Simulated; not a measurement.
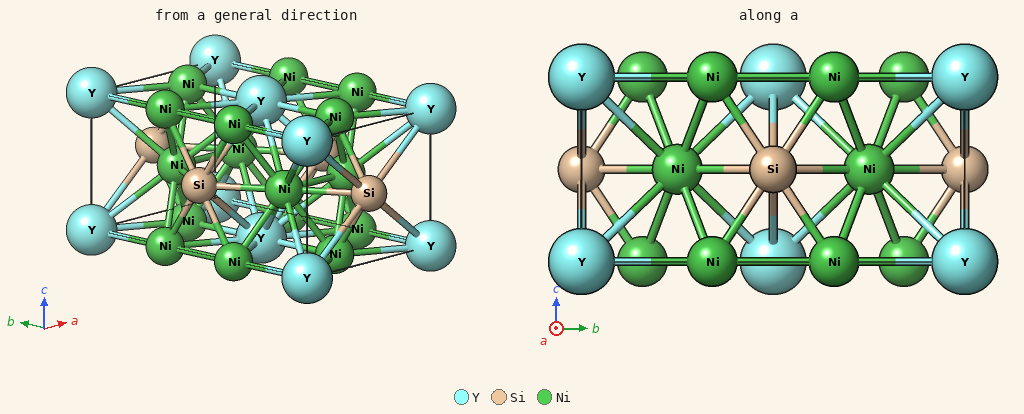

The figure gives a ball-and-stick picture of the atoms, viewed from a general direction and along the a axis. The wireframe shows the conventional unit cell.

Pairs joined by sticks: Ni–Ni up to 2.72 Å, Ni–Si up to 2.98 Å, Ni–Y up to 3.19 Å, Si–Y up to 3.91 Å (cut-off distances).

### Which compound is drawn?

YSiNi4. The cell holds 2 Y, 2 Si, 8 Ni, counting shared atoms by their share.

### Which of the Bravais lattices applies?

Base-centred orthorhombic.

### How do the bonded atoms link up through the crystal?

The bonds build a three-dimensional framework.

The structure comes from a structure listed in the Materials Project. Earlier steps of the study may have refined or changed the cell and positions. It was run through an electronic-structure code as a DFT input.

At this level of theory the cell isn't at rest (compressed, at 5 GPa), so its distances can differ from those at equilibrium, the more so the softer the solid.

Timing: the PBE single point behind this (6 atoms in its input) took 29 s of wall time on one thread of Intel Xeon at 2.7 GHz, with a peak memory of 0.51 GiB. The host was shared with other jobs. The program was a development build.
